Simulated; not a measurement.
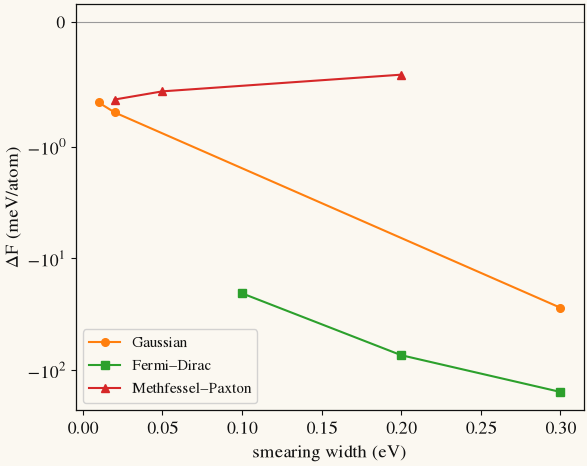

Free energy against smearing width for several smearing schemes.
System: Sc2Al (P6_3/mmc, 6 atoms in the cell).
Method: DFT PBEsol, scalar-relativistic, plane waves, PAW; cutoff 420 eV, 12×12×6 k-mesh.
ΔF is counted from the tetrahedron result.

Which schemes tolerate a large width?

Answer. Gaussian smearing: −28 meV/atom at 0.3 eV. Fermi–Dirac smearing: −160 meV/atom at 0.3 eV. Methfessel–Paxton smearing: within 1 meV/atom of zero at 0.2 eV. Fermi–Dirac and Gaussian smearing lower the free energy by a term of second order in the width, Fermi–Dirac the more as its tails are broader at the same width; Methfessel–Paxton and cold smearing are built to cancel that term.

Cost: 10 timed runs behind this (PBEsol single point; inputs of 6 atoms) took 15 to 23 s of wall time each (median 18 s), on one thread of Arm Neoverse V2. The hosts were shared, so the times are rough. The program was a development build.
